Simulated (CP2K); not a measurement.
## A series of single points on Cs

System: Cs (Im-3m, 1 atom in the cell).
Method: Kohn-Sham DFT of a periodic cell, r2SCAN, GTH-SCAN with UZH-TZVP basis, no spin polarisation (CP2K 2026.2).

The 6 runs differ only in the geometry, by an even scaling of the cell at fixed fractional positions. The structure derives from a Materials Project entry.

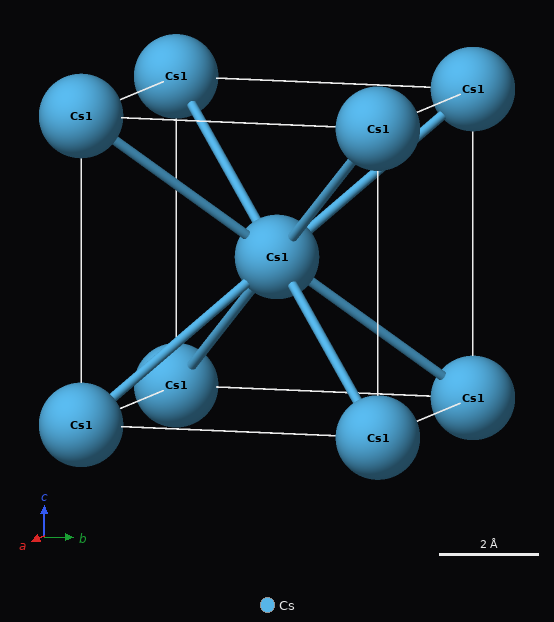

Figure 1. The structure of run 4 (ball-and-stick view of the cell 2 times as large as that of the calculation, set on its symmetry axes, seen slightly off an axis; atoms are numbered from 1 in the order of the input).

## Input of run 4
```
&GLOBAL
  PROJECT cs_eos
  RUN_TYPE ENERGY_FORCE
  PRINT_LEVEL LOW
&END GLOBAL
&FORCE_EVAL
  METHOD QS
  STRESS_TENSOR ANALYTICAL
  &DFT
    BASIS_SET_FILE_NAME BASIS_MOLOPT_UZH
    POTENTIAL_FILE_NAME POTENTIAL_UZH
    WFN_RESTART_FILE_NAME previous-RESTART.kp
    &MGRID
      CUTOFF 675
      REL_CUTOFF 60
      NGRIDS 5
    &END MGRID
    &QS
      METHOD GPW
      EPS_DEFAULT 1.0E-9
    &END QS
    &KPOINTS
      SCHEME MONKHORST-PACK 6 6 6
      GAMMA_CENTERED T
      SYMMETRY T
      SYMMETRY_BACKEND SPGLIB
    &END KPOINTS
    &SCF
      SCF_GUESS RESTART
      EPS_SCF 1.0E-6
      MAX_SCF 100
      ADDED_MOS 8
      CHOLESKY OFF
      EPS_EIGVAL 1.0E-7
      &DIAGONALIZATION ON
        ALGORITHM STANDARD
      &END DIAGONALIZATION
      &MIXING ON
        METHOD BROYDEN_MIXING
        ALPHA 0.4
        BETA 1.5
        NBUFFER 8
      &END MIXING
      &SMEAR ON
        METHOD FERMI_DIRAC
        ELECTRONIC_TEMPERATURE 1160.45
      &END SMEAR
    &END SCF
    &XC
      &XC_FUNCTIONAL
        &MGGA_X_R2SCAN
        &END MGGA_X_R2SCAN
        &MGGA_C_R2SCAN
        &END MGGA_C_R2SCAN
      &END XC_FUNCTIONAL
    &END XC
    &PRINT
      &KPOINTS ON
      &END KPOINTS
      &MULLIKEN ON
      &END MULLIKEN
      &MO ON
        ENERGIES T
        OCCUPATION_NUMBERS T
        &EACH
          QS_SCF 0
        &END EACH
        ADD_LAST NUMERIC
      &END MO
    &END PRINT
  &END DFT
  &SUBSYS
    &CELL
      A 5.4545466503 0.0000000000 0.0000000000
      B -1.8181822167 5.1425958997 0.0000000000
      C -1.8181822167 -2.5712979498 4.4536186905
      PERIODIC XYZ
    &END CELL
    &COORD
      Cs  0.0000000000 0.0000000000 0.0000000000
    &END COORD
    &KIND Cs
      BASIS_SET TZVP-MOLOPT-SCAN-GTH-q9
      POTENTIAL GTH-SCAN-q9
    &END KIND
    &PRINT
      &ATOMIC_COORDINATES ON
      &END ATOMIC_COORDINATES
      &CELL ON
      &END CELL
      &SYMMETRY ON
      &END SYMMETRY
    &END PRINT
  &END SUBSYS
  &PRINT
    &FORCES ON
    &END FORCES
    &STRESS_TENSOR ON
    &END STRESS_TENSOR
  &END PRINT
&END FORCE_EVAL
```

Command:
```bash
OMP_NUM_THREADS=1 cp2k.psmp -i cs_eos.inp -o cs_eos.out
```

Lattice vectors (Å) and fractional positions of run 4:
```
   5.454547    0.000000    0.000000
  -1.818182    5.142596    0.000000
  -1.818182   -2.571298    4.453619
Cs  0.000000  0.000000  0.000000
```

Run 3 differs from it as follows:
```diff
-      A 5.4545466503 0.0000000000 0.0000000000
-      B -1.8181822167 5.1425958997 0.0000000000
-      C -1.8181822167 -2.5712979498 4.4536186905
+      A 5.3822924916 0.0000000000 0.0000000000
+      B -1.7940974972 5.0744740256 0.0000000000
+      C -1.7940974972 -2.5372370128 4.3946234170
```

## Results, with one run withheld

| run | volume per atom (Å³) | free energy per atom, from the lowest run given (meV) | pressure (GPa) |
| --- | --- | --- | --- |
| 1 | 115.128 | 3.27 | 0.14 |
| 2 | 117.578 | 1.44 | 0.10 |
| 3 | 120.027 | ? | ? |
| 4 | 124.926 | 0.00 | −0.03 |
| 5 | 127.376 | 0.70 | −0.06 |
| 6 | 129.825 | 1.91 | −0.09 |

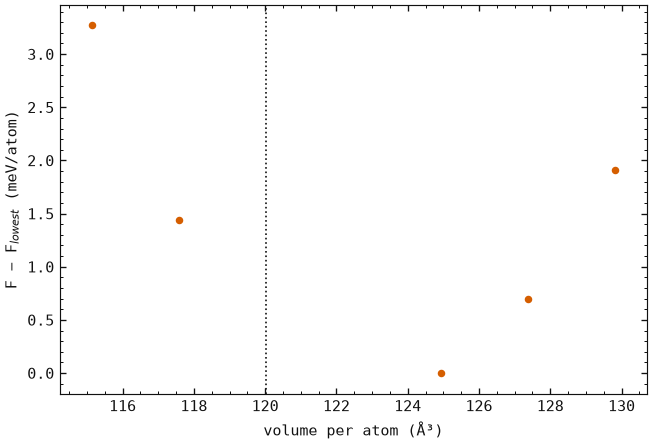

Figure 2. Free energy per atom of the runs given; the dotted line marks run 3.

What should run 3 give?

A cubic polynomial in V^(−2/3) (the Birch–Murnaghan form), fitted to the 5 runs given, misses them by under 0.01 meV per atom. With x = V^(−2/3) − 0.04049 Å⁻², it reads F = −0.15367 + 163.68 x + 1.0262e+06 x² − 1.1351e+07 x³ (meV per atom). At run 3 it gives 0.32 meV per atom, and the run itself gives 0.34. The slope of the fit gives a pressure −dF/dV of 0.05 GPa there, and the run prints 0.05 GPa. The fit has its minimum at 123.101 Å³ per atom, where V d²F/dV² gives 1.94 GPa: the bulk modulus at this level, since symmetry fixes the shape and the positions.

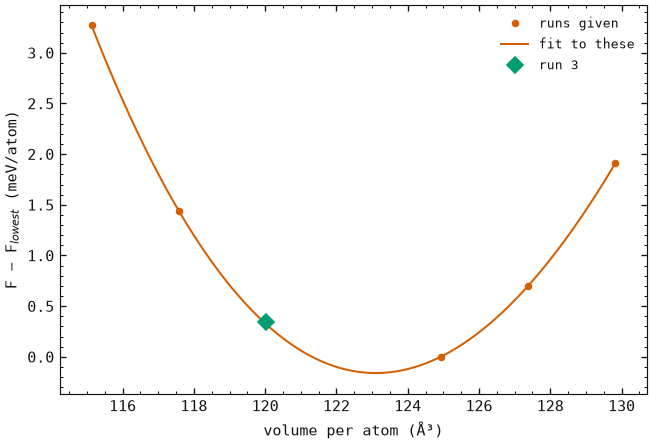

Figure 3. The fit and the withheld run.

## Some lines of the output (run 3)
```
[...]
 CELL| Volume [angstrom^3]:                                           120.027288
 CELL_REF| Volume [angstrom^3]:                                       120.027288
                        Smear method:                                FERMI_DIRAC
  Step     Update method      Time    Convergence         Total energy    Change
  Fermi energy:                                                 0.06041743390379
  Total energy:                                               -20.12966751729059
  Total energy (extrapolated to T->0):                        -20.12887745685546
 MO| E(Fermi):            0.060417 a.u.          1.644042 eV
```

Time and hardware: 6 timed runs behind this (r2SCAN single point) took 15 to 17 s of wall time each (median 16 s), on one thread of Arm Neoverse V2. The hosts were shared, so the times are rough.
